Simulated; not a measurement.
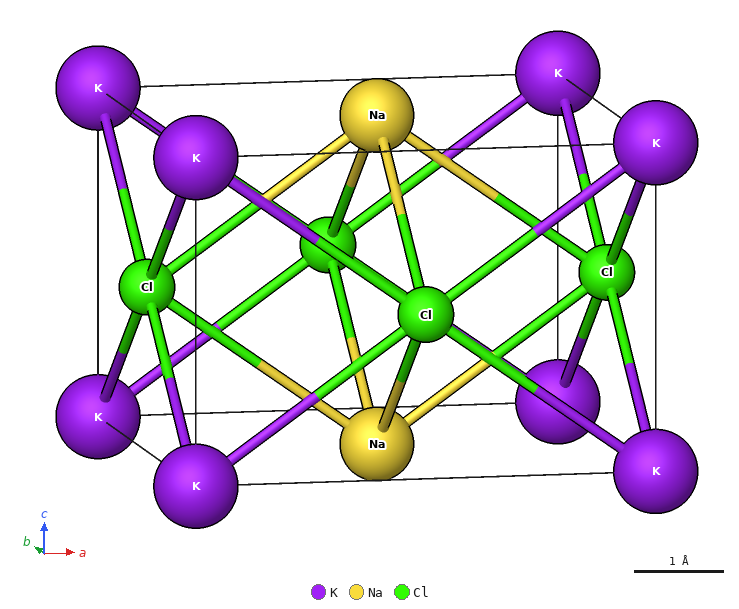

Drawn in the ball-and-stick manner and seen slightly off an axis. The wireframe shows the conventional unit cell.

The box has a = 5.33 Å, b = 5.33 Å, c = 3.77 Å, α = 90.00°, β = 90.00°, γ = 90.00°.

Treated as bonds: Cl–K up to 3.96 Å, Cl–Na up to 3.48 Å (cut-off distances).

Determine the stoichiometry.

Answer. KNaCl2. The cell holds 1 K, 1 Na, 2 Cl, counting shared atoms by their share.

Give the space group.

Answer. P4/mmm (No. 123), with K on 1a, Na on 1c and Cl on 2e.

Is the bonded network molecular, chain-like, layered or three-dimensional?

Answer. The bonds build a three-dimensional framework.

Source of the structure: a structure listed in the Materials Project, with elements exchanged, so it need not be a known form of the compound. The cell was then strained or its atoms displaced on purpose. It went into a calculation with the program.

Timing: the PBEsol single point behind this (4 atoms in its input) took 1.9 s of wall time on one thread (processor not recorded). The program was a development build.
